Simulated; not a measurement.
## Energy of SrAlGeH along a shift of atoms along one path

System: SrAlGeH (P3m1, 4 atoms in the cell).
Method: DFT PBE, scalar-relativistic, plane waves, PAW, no spin polarisation.

The 5 runs differ only in the geometry, by a shift of atoms along one path in a fixed cell. The shift s is measured from run 3: Ge3 moves along the Cartesian direction (0.00, 0.00, 1.00), and Sr1, Al2 and H4 with it in fixed proportion. The structure derives from a Materials Project entry.

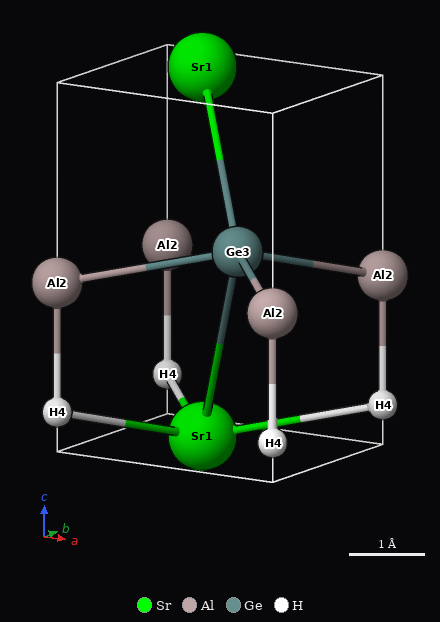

Figure 1. The structure of run 3 (ball-and-stick view of the cell of the calculation, seen slightly off an axis; atoms are numbered from 1 in the order of the input).

### Input of run 3
```yaml
crystal:
  lattice:
    - [4.4389590823, 0.0, 0.0]
    - [-2.2194795411, 3.8442513316, 0.0]
    - [0.0, 0.0, 4.9834088441]
  atoms:
    - { symbol: Sr, position: [0.3333333333, 0.6666666667, 0.0019631131] }
    - { symbol: Al, position: [0.0, 0.0, 0.4578494666] }
    - { symbol: Ge, position: [0.6666666667, 0.3333333333, 0.5625038022] }
    - { symbol: H, position: [0.0, 0.0, 0.1068816181] }
basis:
  ecutwfc: 520.0
kpoints:
  mp_grid: { grid: [9, 9, 6] }
hamiltonian:
  xc: pbe
scf:
  occupations: { method: gaussian, width: 0.05 }
output:
  forces: true
  stress: true
  eigenvalues: true
```

Command:
```bash
dft run input.yaml --threads 1 --pin off --max-ram 2048MiB --backend cpu --events-out ev --progress --plain --runs-dir out
```

Run 2 differs from it as follows:
```diff
-    - { symbol: Sr, position: [0.3333333333, 0.6666666667, 0.0019631131] }
-    - { symbol: Al, position: [0.0, 0.0, 0.4578494666] }
-    - { symbol: Ge, position: [0.6666666667, 0.3333333333, 0.5625038022] }
-    - { symbol: H, position: [0.0, 0.0, 0.1068816181] }
+    - { symbol: Sr, position: [0.3333333333, 0.6666666667, 0.0268527733] }
+    - { symbol: Al, position: [0.0, 0.0, 0.4590305868] }
+    - { symbol: Ge, position: [0.6666666667, 0.3333333333, 0.5321029251] }
+    - { symbol: H, position: [0.0, 0.0, 0.1022340332] }
```

### Results, with one run withheld

| run | shift s of Ge3 (Å) | free energy per atom, from the lowest run given (meV) | pressure (GPa) | gap on the mesh (eV) | force along the path (eV/Å) |
| --- | --- | --- | --- | --- | --- |
| 1 | −0.3030 | 56.72 | −3.18 | 0.77 | 1.452 |
| 2 | −0.1515 | ? | ? | ? | ? |
| 3 | 0.0000 | 0.00 | −3.98 | 0.56 | 0.012 |
| 4 | 0.1515 | 14.74 | −3.41 | 0.51 | −0.807 |
| 5 | 0.3030 | 63.22 | −2.20 | 0.80 | −1.795 |

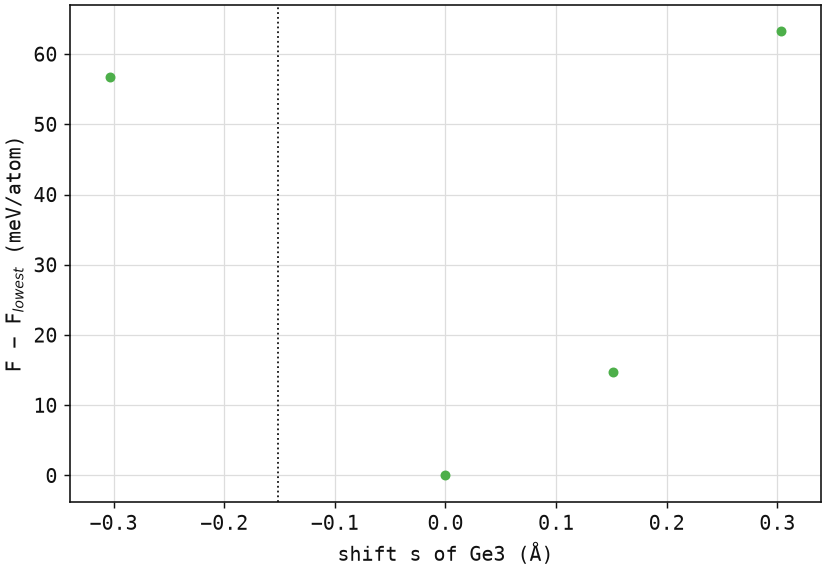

Figure 2. Free energy per atom of the runs given; the dotted line marks run 2.

Fit the runs given and predict run 2.

A quadratic polynomial in the coordinate, fitted to the 4 runs given, misses them by at most 1.09 meV per atom. With x = s − 0.0379, it reads F = 0.50204 + 59.901 x + 660.64 x² (meV per atom). At run 2 it gives 12.86 meV per atom, and the run itself gives 14.76. The slope of the fit gives a force −dF/ds of 0.761 eV/Å along the path (summed over the atoms that move), and the printed forces give 0.757 eV/Å. The fit has its minimum at s = −0.0074 Å. The gap on the mesh lies between 0.51 eV (run 4) and 0.80 eV (run 5); run 2 has 0.74 eV. These are gaps of this functional on this mesh, which can miss the band edges; they aren't the measured gap.

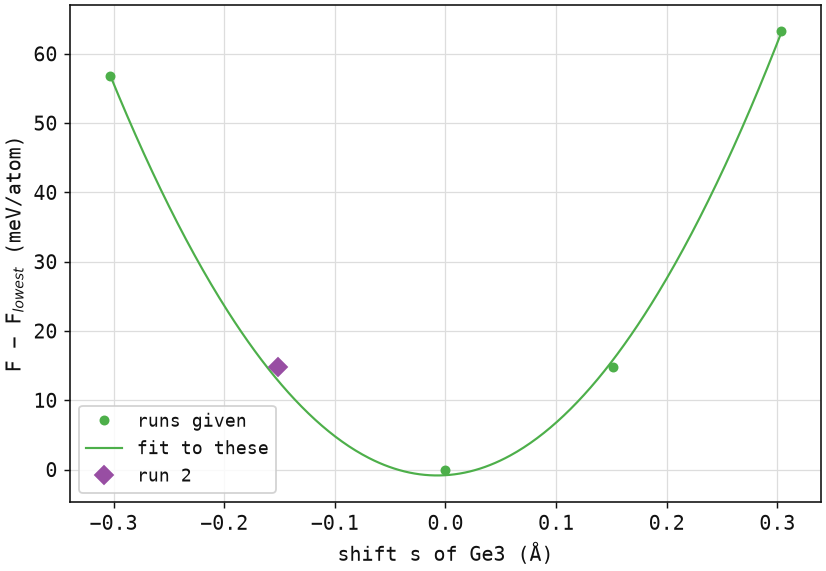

Figure 3. The fit and the withheld run.

### Output, shortened to warnings, some set-up lines, iterations and results (run 2)
```
Basis set: ecut = 520 eV, 2293 PW (Γ), exchange–correlation on 72×72×80 points (8 copies of the dense FFT grid, shifted against one another)
Symmetry: 6 space group operations
k-points: 62 of 486 (time reversal used)
Initial density: superposition of atomic densities (neutral atoms: chi_scale 0, normalization atom), corrected by the library's trained network
[...]
SCF iter   1: F=—  HF=-8394.437365 eV  |F-HF|=—  |Δ(HF+E_count)|=         —  Δρ=2.54e-3  dr2=9.09e-3  ethr=1.77e-3  ⟨swp⟩=7.6  Hψ=7058  notcnv=0
SCF iter   2: F=—  HF=-8394.436500 eV  |F-HF|=—  |Δ(HF+E_count)|=   8.65e-4  Δρ=1.42e-3  dr2=3.07e-3  ethr=3.25e-5  ⟨swp⟩=2.2  Hψ=2044  notcnv=0
SCF iter   3: F=—  HF=-8394.436040 eV  |F-HF|=—  |Δ(HF+E_count)|=   4.60e-4  Δρ=4.63e-4  dr2=2.40e-4  ethr=1.10e-5  ⟨swp⟩=2.1  Hψ=1859  notcnv=0
SCF iter   4: F=—  HF=-8394.435872 eV  |F-HF|=—  |Δ(HF+E_count)|=   1.68e-4  Δρ=1.62e-4  dr2=2.91e-5  ethr=8.58e-7  ⟨swp⟩=2.0  Hψ=1922  notcnv=0
SCF iter   5: F=—  HF=-8394.435877 eV  |F-HF|=—  |Δ(HF+E_count)|=   5.42e-6  Δρ=6.44e-5  dr2=5.46e-6  ethr=1.04e-7  ⟨swp⟩=2.0  Hψ=1207  notcnv=0
SCF iter   6: F=—  HF=-8394.435878 eV  |F-HF|=—  |Δ(HF+E_count)|=   1.22e-6  Δρ=1.25e-5  dr2=2.32e-7  ethr=1.95e-8  ⟨swp⟩=2.6  Hψ=1714  notcnv=0
SCF iter   7: F=-8394.435878 eV  HF=-8394.435878 eV  |F-HF|=1.28e-9  |Δ(HF+E_count)|=   9.55e-8  Δρ=2.39e-6  dr2=6.10e-9  ethr=3.57e-10  ⟨swp⟩=6.7  Hψ=5720  notcnv=0
SCF 1 converged in 7 iterations: F = -8394.435878 eV  dr2 = 6.10e-9
SCF converged after 7 iterations
Free energy (F): -8394.435878 eV
Harris-Foulkes:  -8394.435878 eV  (|F-HF|=1.28e-9)
Internal energy: -8394.435878 eV  (E = F + TS)
E sigma→0 (E₀):  -8394.435878 eV
Fermi energy:    6.924390 eV
--- Per-component energies (eV) ---
  E_band       = -261.748460
  E_kinetic    = 389.812925
  E_local      = -3387.126011  (includes V_loc(G=0)·N_el)
  E_nonlocal   = 631.330432
  E_hartree    = 1364.241808
  E_xc         = -296.395406
  E_vxc        = -265.688388  (∫ρ·V_xc dr)
  E_paw        = -5182.587181  (= ΣΔE_a)
  E_vpaw       = -358.562214  (= ΣTr[D̂ρ^β])
  E_aug_tail   = -0.000257  (compensation charges beyond the density's cutoff)
  E_ewald      = -1913.712189
  E_smearing   = -0.000000  (= −TS)
  E_closure    = -0.000000  (closes the sum)
  Σ components = -8394.435878   (vs F -8394.435878, Δ=0.00e0)
--- Forces (eV/Å), atoms counted from 1 ---
  atom   1  Sr    -0.00000000     0.00000000    -0.45970007
  atom   2  Al     0.00000000     0.00000000     0.03388839
  atom   3  Ge    -0.00000000    -0.00000000     0.37421852
  atom   4  H      0.00000000    -0.00000000     0.05159511
  max |Σ_I F_I| component: 1.95e-6 eV/Å
--- Stress (GPa, compression-positive) ---
       -5.128072      -0.000000      -0.000000
       -0.000000      -5.128072       0.000000
       -0.000000       0.000000      -1.465610
  P = ⅓ Tr σ = -3.9073 GPa (-39.073 kbar)
```

Time and hardware: 5 timed runs behind this (PBE single point; inputs of 4 atoms) took 14 s of wall time each, on one thread of Arm Neoverse V1. The hosts were shared, and the program was a development build.
